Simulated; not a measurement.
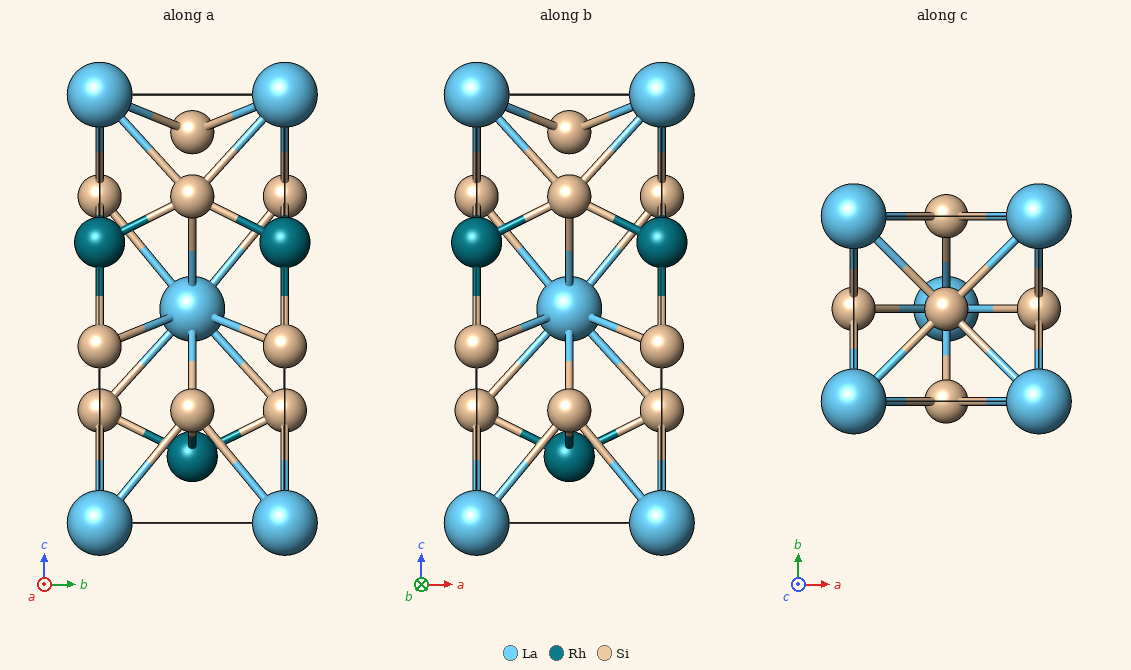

Crystal structure, ball-and-stick style, seen along the a axis, along the b axis and along the c axis. The lines enclose the conventional unit cell; boundary atoms appear with their images.

The box has a = 4.27 Å, b = 4.27 Å, c = 9.87 Å, α = 90.00°, β = 90.00°, γ = 90.00°.

Sticks mark La–Si up to 3.99 Å, Rh–Si up to 3.00 Å (cut-off distances).

The composition is LaSi3Rh.

Give the crystal system and centring.

Body-centred tetragonal.

Name the space group.

I4mm (No. 107), with La on 2a, Rh on 2a, Si on 2a and Si on 4b.

Which atoms are bonded to La?

Each La has twelve Si at about 3.1 to 3.4 Å.

Is the bonded network molecular, chain-like, layered or three-dimensional?

The bonds build a three-dimensional framework.

The starting point was a structure listed in the Materials Project. Earlier steps of the study may have refined or changed the cell and positions. It went into a calculation with the program.

Run time: the r2SCAN single point behind this (5 atoms in its input) took 16 min of wall time on 8 threads of Intel Xeon at 2.5 GHz (Skylake/Cascade Lake), with a peak memory of 2 GiB. The host was shared, and the program was a development build.
